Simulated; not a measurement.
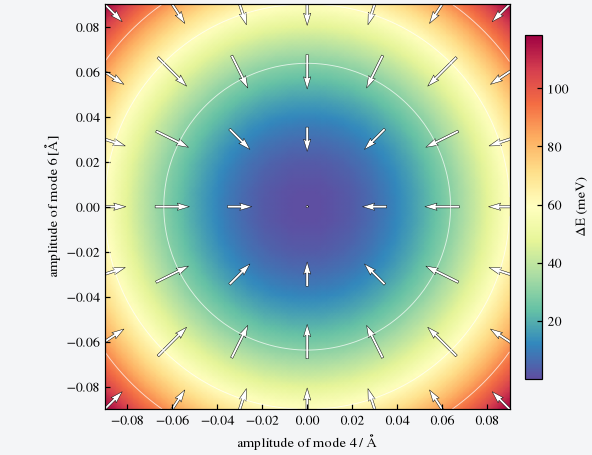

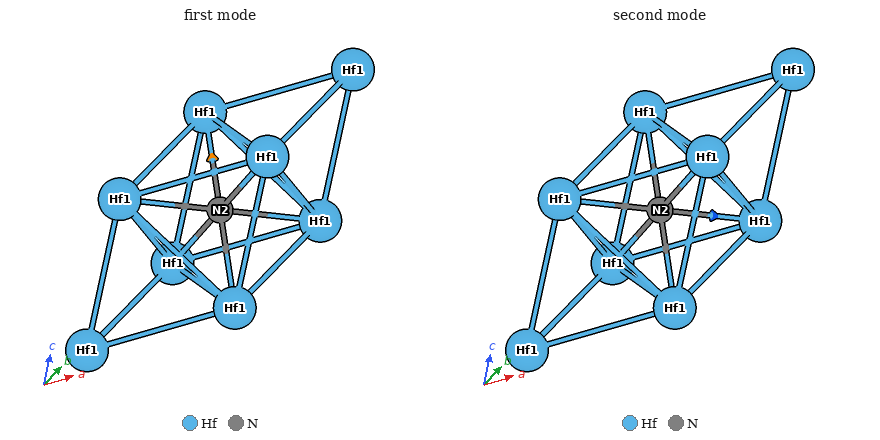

Energy landscape of HfN (Fm-3m, No. 225; 2 atoms in the cell). 
- The energy is mapped over two normal modes frozen in (zone-centre modes of the 2-atom cell of this scan).
- First axis: amplitude of mode 4 (515 cm⁻¹), largest displacement. Second axis: amplitude of mode 6 (515 cm⁻¹), largest displacement.
- Nothing is relaxed (the cell and all other modes fixed).
- Grid: 7 × 7 points; 10 points were computed and 39 follow by symmetry.
- Points are written as (first, second).
- Energies: meV per cell, counted from the lowest grid point.
- Level of theory: DFT LDA, scalar-relativistic, plane waves, PAW. Settings: cutoff 520 eV, k-mesh 18×18×18, gaussian smearing 0.15 eV, no spin polarisation.

The picture shows a smooth colour map with a few white contour lines, arrows along the force (downhill), their lengths compressed. Between grid points the surface is interpolated. The second picture is the structure at the lowest point

Question: What does the map say about the system?

Answer: The lowest grid point is at (0.00 Å, 0.00 Å). No other kind of well shows on this grid. The highest grid point, (−0.09 Å, −0.09 Å), lies 118 meV above the lowest.

Grid values (meV):

```
second ↓, first →  −0.09  −0.06  −0.03  0.00  0.03  0.06  0.09
             0.09    118     86     66    60    66    86   118
             0.06     86     53     33    27    33    53    86
             0.03     66     33     13     7    13    33    66
             0.00     60     27      7     0     7    27    60
            −0.03     66     33     13     7    13    33    66
            −0.06     86     53     33    27    33    53    86
            −0.09    118     86     66    60    66    86   118
```

The input of one point:

```yaml
crystal:
  lattice:
    - [0.0, 2.2339756793, 2.2339756793]
    - [2.2339756793, 0.0, 2.2339756793]
    - [2.2339756793, 2.2339756793, 0.0]
  atoms:
    - { symbol: Hf, position: [0.0, 0.0, 0.0] }
    - { symbol: "N", position: [0.5, 0.5, 0.5] }
basis:
  ecutwfc: 520.0
kpoints:
  mp_grid: { grid: [18, 18, 18] }
hamiltonian:
  xc: lda
  pseudopotentials: { kind: paw, paw: { folder: soft_1 } }
scf:
  occupations: { method: gaussian, width: 0.15 }
output:
  forces: true
  stress: true
  eigenvalues: true
  write_density: true
  write_potential: true
  elf: true
  volumetric_format: npy
```

Each point was launched as `dft run input.yaml --threads 1 --pin off --max-ram 2048MiB --backend cpu --events-out ev --progress --plain --runs-dir out`. Time for the 10 points that were run: 17 min on 1 thread of Arm Neoverse N1 (shared host).
